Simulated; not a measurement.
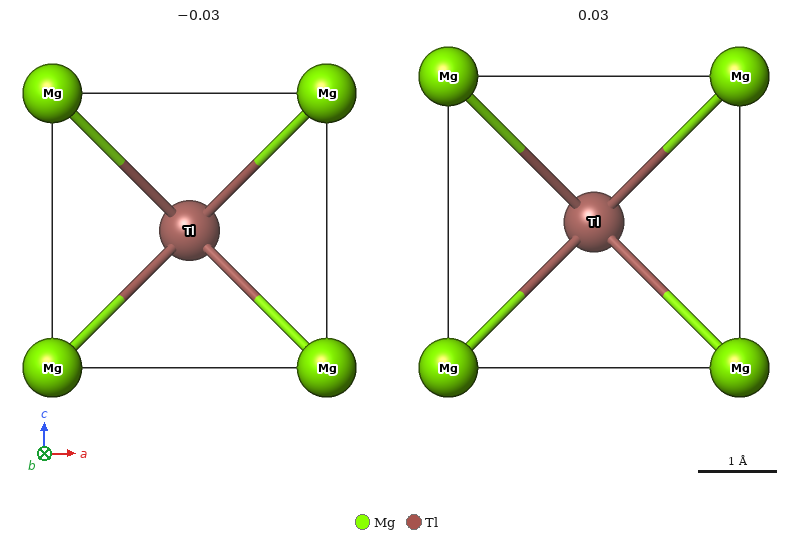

A crystal of MgTl (set up in Pm-3m), under equal strain along all axes (cell held, atoms fixed by symmetry), with energies (extrapolated to zero smearing) counted from the relaxed crystal, which is the row at zero. The picture shows the first and the last member. The picture is a ball-and-stick view of the cell of the calculation, seen along the b axis.

Computed with an electronic-structure code: DFT r2SCAN, scalar-relativistic, plane waves, PAW. Set-up: plane-wave cutoff 500 eV; k-point mesh 12 × 12 × 12; occupations gaussian; smearing width 0.1 eV; no spin polarisation.

```tsv
strain	energy (meV/atom)	a (Å)
−0.03	27.60	3.526
−0.02	12.08	3.562
−0.01	3.05	3.599
0.0	0.00	3.635
0.01	2.35	3.671
0.02	?	?
0.03	20.74	3.744
```

### One row is withheld. What does the calculation give there?

A parabola through three neighbouring rows (0.0, 0.01, 0.03) gives, with Lagrange weights, (−0.3333)(0.00) + (1.0000)(2.35) + (0.3333)(20.74) = 9.26 meV/atom. The calculation gives 9.44 meV/atom (a = 3.708 Å). The estimate is 0.18 meV/atom too low. From the first member to the last: Mg–Tl 3.054 → 3.242 Å.

The whole series:

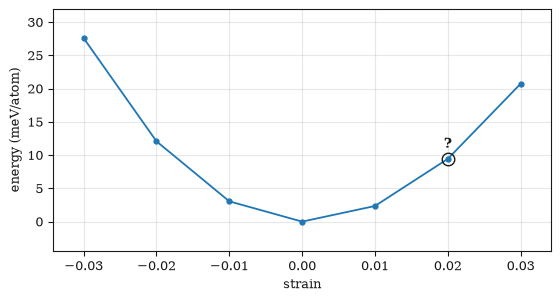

Time and hardware: 7 of the runs behind this (r2SCAN single point; inputs of 2 atoms) took 5 to 7.2 s of wall time each (median 5.7 s), on one thread (processor not recorded). The program was a development build.
